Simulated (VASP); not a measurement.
**Energy of Cr along an even scaling of the cell**

System: Cr (1 atom in the cell).
Method: Kohn-Sham DFT of a periodic cell, PBEsol, VASP PAW PBE potentials, recommended, spin-polarised (VASP 6.6.1).

The 7 runs differ only in the geometry, by an even scaling of the cell at fixed fractional positions. The structure derives from a Materials Project entry.

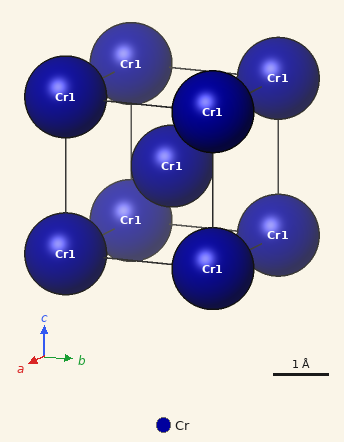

Figure 1. The structure of run 4 (spheres-only view of the cell 2 times as large as that of the calculation, set on its symmetry axes, seen slightly off an axis; atoms are numbered from 1 in the order of the input). An atom can appear more than once, as a periodic image.

## INCAR of run 4
```
  ALGO = Normal
  EDIFF = 1E-7
  ENCUT = 520
  GGA = PS
  ISIF = 2
  ISMEAR = -1
  ISPIN = 2
  LASPH = True
  LCHARG = False
  LMAXMIX = 4
  LORBIT = 11
  LREAL = False
  LWAVE = False
  MAGMOM = 3
  NBANDS = 16
  NELM = 120
  PREC = Accurate
  SIGMA = 0.05
```

## KPOINTS of run 4
```
k-points
0
Gamma
  12 12 12
```

## POSCAR of run 4
```
Cr
1.0
   -1.4844496776      1.4844496776      1.4844496776
    1.4844496776     -1.4844496776      1.4844496776
    1.4844496776      1.4844496776     -1.4844496776
Cr
1
Direct
    0.0000000000      0.0000000000      0.0000000000
```

Command:
```bash
cat potpaw_PBE.64/Cr_pv/POTCAR > POTCAR
mpirun -np 1 vasp_std > vasp.out
```

Run 3 differs from it as follows:
```diff
-   -1.4844496776      1.4844496776      1.4844496776
-    1.4844496776     -1.4844496776      1.4844496776
-    1.4844496776      1.4844496776     -1.4844496776
+   -1.4744866279      1.4744866279      1.4744866279
+    1.4744866279     -1.4744866279      1.4744866279
+    1.4744866279      1.4744866279     -1.4744866279
```

## Results, with one run withheld

| run | volume per atom (Å³) | free energy per atom, from the lowest run given (meV) | pressure (GPa) |
| --- | --- | --- | --- |
| 1 | 12.299 | 0.00 | −23.16 |
| 2 | 12.561 | 40.66 | −26.69 |
| 3 | 12.823 | ? | ? |
| 4 | 13.084 | 137.59 | −32.52 |
| 5 | 13.346 | 192.60 | −34.90 |
| 6 | 13.608 | 251.26 | −36.98 |
| 7 | 13.870 | 313.09 | −38.79 |

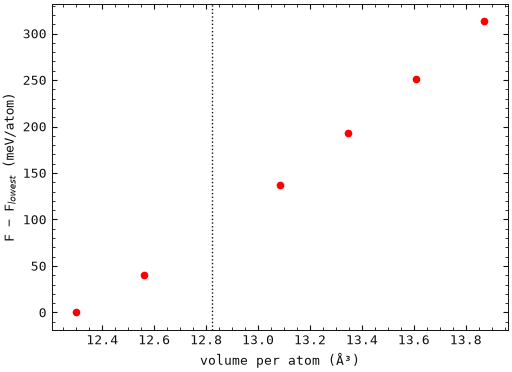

Figure 2. Free energy per atom of the runs given; the dotted line marks run 3.

Estimate the energy of run 3 from the others.

A cubic polynomial in V^(−2/3) (the Birch–Murnaghan form), fitted to the 6 runs given, misses them by at most 0.04 meV per atom. With x = V^(−2/3) − 0.17987 Å⁻², it reads F = 142.59 − 22308 x + 5.1143e+05 x² + 9.3114e+05 x³ (meV per atom). At run 3 it gives 86.84 meV per atom, and the run itself gives 86.75. The slope of the fit gives a pressure −dF/dV of −29.75 GPa there, and the run prints −29.80 GPa. The fit has no minimum inside this range.

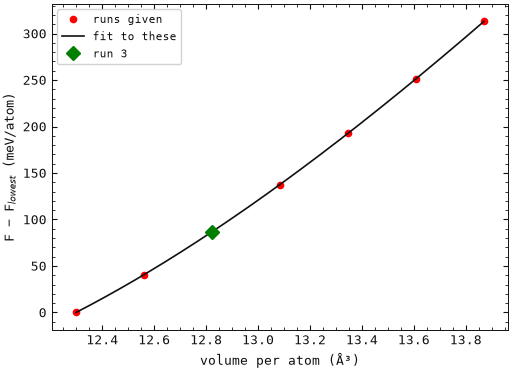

Figure 3. The fit and the withheld run.

## OSZICAR and lines of OUTCAR (run 3)
```
N       E                     dE             d eps       ncg     rms          rms(c)
DAV:   1     0.839420816893E+02    0.83942E+02   -0.62313E+03  4704   0.845E+02
DAV:   2    -0.911923265064E+01   -0.93061E+02   -0.88739E+02  4992   0.246E+02
DAV:   3    -0.106728074067E+02   -0.15536E+01   -0.15502E+01  5352   0.354E+01
DAV:   4    -0.106789607520E+02   -0.61533E-02   -0.61533E-02  5296   0.222E+00
DAV:   5    -0.106790116856E+02   -0.50934E-04   -0.50935E-04  5328   0.181E-01    0.176E+01
DAV:   6    -0.100304335273E+02    0.64858E+00   -0.26522E+00  4712   0.283E+01    0.391E+00
DAV:   7    -0.100726653534E+02   -0.42232E-01   -0.17293E-01  4800   0.347E+00    0.215E+00
DAV:   8    -0.100725232598E+02    0.14209E-03   -0.49572E-03  5152   0.854E-01    0.102E+00
DAV:   9    -0.100678636395E+02    0.46596E-02   -0.20268E-03  5048   0.493E-01    0.223E-01
DAV:  10    -0.100681367532E+02   -0.27311E-03   -0.41213E-04  5072   0.203E-01    0.451E-02
DAV:  11    -0.100681480228E+02   -0.11270E-04   -0.12768E-05  5232   0.295E-02    0.163E-02
DAV:  12    -0.100681486509E+02   -0.62819E-06   -0.91501E-07  4976   0.800E-03    0.879E-03
DAV:  13    -0.100681470704E+02    0.15805E-05   -0.38347E-07  4792   0.565E-03    0.160E-03
DAV:  14    -0.100681470836E+02   -0.13175E-07   -0.62865E-08  3136   0.248E-03
   1 F= -.10068147E+02 E0= -.10065235E+02  d E =-.582382E-02  mag=     0.0000
[... from OUTCAR:]
  free energy    TOTEN  =       -10.06814708 eV
  energy without entropy =      -10.06232326  energy(sigma->0) =      -10.06523517
 E-fermi :   9.3686     XC(G=0): -13.2291     alpha+bet :-17.7656
  free  energy   TOTEN  =       -10.0681470836 eV
  energy  without entropy=      -10.0623232611  energy(sigma->0) =      -10.06523517
```

Wall time of the runs: PBEsol equation of state (6 runs), 17 to 18 s each; PBEsol single point, 17 s. They ran on one MPI rank of AMD EPYC 9R45 (Zen 5). This isn't a like-for-like benchmark. The hosts were shared, so the times are rough.
